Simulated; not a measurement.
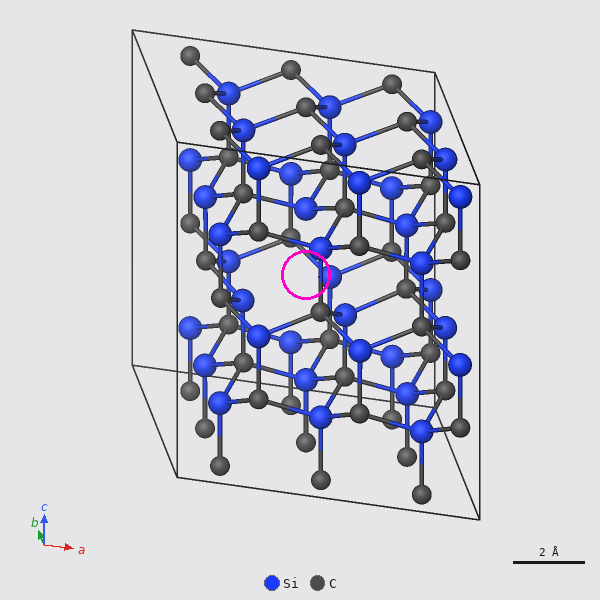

View from a general direction, drawn as a ball-and-stick model. Lines trace the edges of the supercell. The host is SiC, in a cell of 72 sites, and the cell carries a charge of +1. A ring marks the defect's site.

**Which defect is modelled here, and what are its neighbours?**

A carbon vacancy. Around the empty site lie four Si at about 1.9 to 2.0 Å.

Theory: DFT PBE, scalar-relativistic, plane waves, PAW. Numerical settings: plane-wave cutoff 420 eV, a 1×1×1 sampling of the Brillouin zone, Gaussian smearing of 0.01 eV, collinear spins.

**Is there a net moment in the defective cell?**

Yes, a net moment of 1.0 μB per cell in this solution.

The atoms were relaxed in the host's cell with the program, DFT PBE, scalar-relativistic, plane waves, PAW.

Time and hardware: the PBE relaxation behind this (71 atoms in its input) took 51 s on 4 threads of Arm Neoverse V1, with a peak memory of 1.2 GiB. The machine was shared, so the time is rough. The program was a development build.
